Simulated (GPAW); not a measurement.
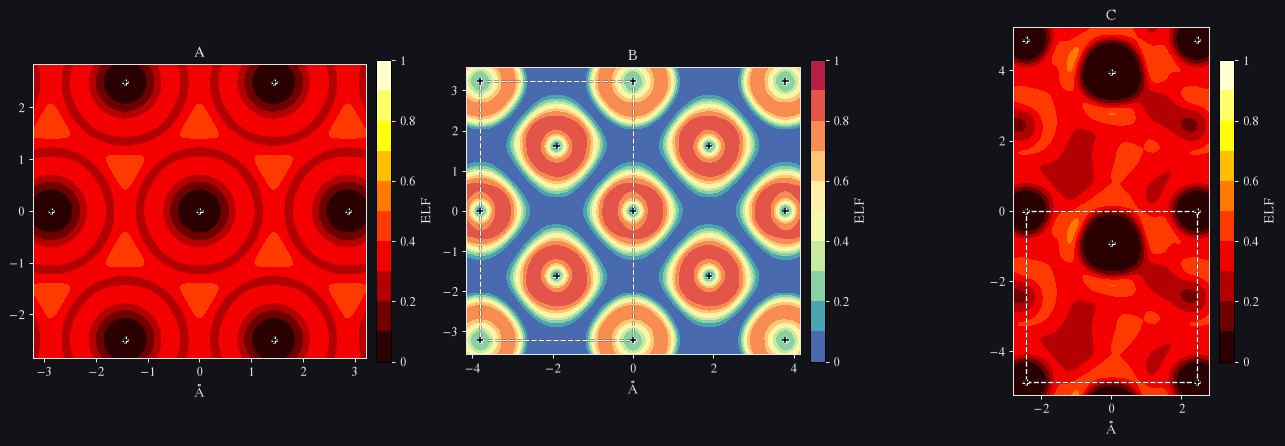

The electron localisation function of 3 systems, each on a plane through atoms (crosses mark nuclei in the plane).

Computed with Kohn-Sham DFT of a periodic cell, PBEsol, PAW data sets made by gpaw-setup for the functional (GPAW).

System 1: W, the (111) plane of the conventional cell. Space group Fm-3m; computed pressure about −13 GPa in this cell.

```yaml
crystal:
  lattice:
    - [4.06000, 0.00000, 0.00000]
    - [0.00000, 4.06000, 0.00000]
    - [0.00000, 0.00000, 4.06000]
  atoms:
    - { symbol: W, position: [0.00000, 0.00000, 0.00000] }
    - { symbol: W, position: [0.00000, 0.50000, 0.50000] }
    - { symbol: W, position: [0.50000, 0.00000, 0.50000] }
    - { symbol: W, position: [0.50000, 0.50000, 0.00000] }
```

System 2: CaF3, the (010) plane of the conventional cell. Space group I4/mmm; a cell that goes back to a database of computed crystals (as listed there, or changed since), not necessarily the ambient phase; computed pressure about −5 GPa in this cell.

```xyz
8
Lattice="3.7988 0.0000 0.0000 0.0000 3.7988 0.0000 0.0000 0.0000 6.4454" Properties=species:S:1:pos:R:3 pbc="T T T"
Ca    0.0000    0.0000    0.0000
Ca    1.8994    1.8994    3.2227
F     0.0000    0.0000    3.2227
F     1.8994    1.8994    0.0000
F     1.8994    0.0000    1.6113
F     0.0000    1.8994    4.8340
F     0.0000    1.8994    1.6113
F     1.8994    0.0000    4.8340
```

System 3: AlPt, the (010) plane of the conventional cell. Space group P2₁3; a cell that goes back to a database of computed crystals (as listed there, or changed since), not necessarily the ambient phase.

```
CELL_PARAMETERS angstrom
4.87893 0.00000 0.00000
0.00000 4.87893 0.00000
0.00000 0.00000 4.87893
ATOMIC_POSITIONS crystal
Pt 0.84494 0.65506 0.34494
Pt 0.65506 0.34494 0.84494
Pt 0.34494 0.84494 0.65506
Pt 0.15506 0.15506 0.15506
Al 0.15597 0.34403 0.65597
Al 0.34403 0.65597 0.15597
Al 0.65597 0.15597 0.34403
Al 0.84403 0.84403 0.84403
```

### Which map belongs to which system?

Panel A is system 1, W: the plane holds W. W–W (2.87 Å): the ELF is about 0.35 at the midpoint. Panel B is system 2, CaF3: the plane holds Ca and F. Ca–F (2.49 Å): the ELF is about 0.05 at the midpoint: a largely ionic contact. Panel C is system 3, AlPt: the plane holds Pt and Al. Al–Pt (2.61 Å): the ELF is about 0.50 at the midpoint.

Timing: 3 timed runs behind this (inputs of 4 to 8 atoms) took 27 s to 3.9 min of wall time each, on one thread of various Arm Neoverse and Intel Xeon processors. The hosts were shared with other jobs, which can slow a run.
